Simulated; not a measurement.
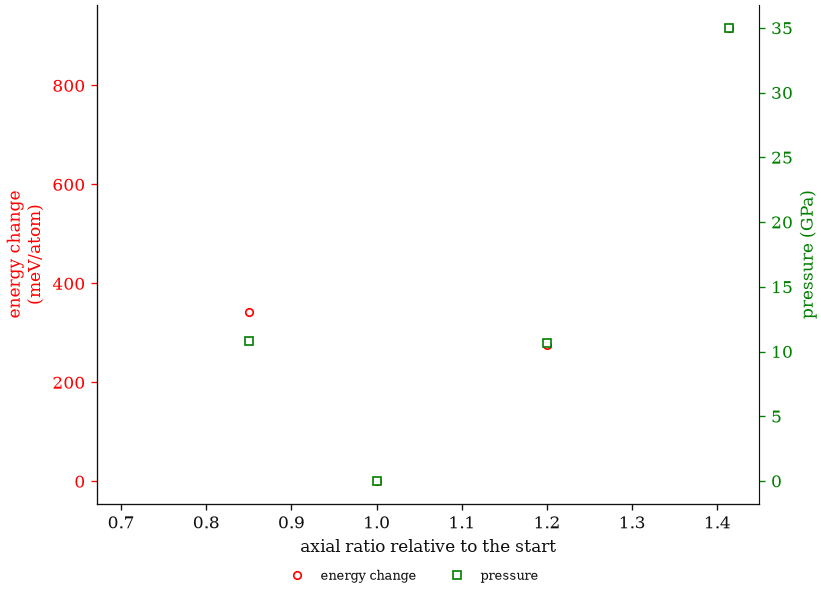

The figure shows the energy change and pressure against relative axial ratio for ZrS, space group Fm-3m (No. 225).

The given structure:
```xyz
2
Lattice="0.0000 2.6125 2.6125 2.6125 0.0000 2.6125 2.6125 2.6125 0.0000" Properties=species:S:1:pos:R:3 pbc="T T T"
Zr    0.0000    0.0000    0.0000
S     2.6125    2.6125    2.6125
```

Method: deformation of a crystal at fixed volume, lengths along the axis scaled against those across it, fractional coordinates fixed, by plane-wave density functional theory with PAW datasets, free energies less that of the undisturbed cell, pressure positive in compression; scalar-relativistic. Level: r2SCAN, no spin polarisation.

- wave cutoff: 500 eV
- k mesh: 22×22×22
- occupations: Gaussian
- smearing width: 0.15 eV
- k shift: (0, 0, 0) (mesh steps)
- start: relaxed
- path: tetragonal
- axis direction: (0, 0, 1) (Cartesian unit vector)

The point at relative axial ratio 0.707 is left out of the plot. What does the calculation give there?

```tsv
axial ratio relative to the start	energy change (meV/atom)	pressure (GPa)
0.707	2047	54.1
```

Timing: 5 of the runs behind this (r2SCAN single point; inputs of 2 atoms) took 49 s to 2.1 min of wall time each (median 2 min), on one thread of Intel Xeon at 2.5 GHz (Skylake/Cascade Lake). The hosts were shared with other jobs. The program was a development build.
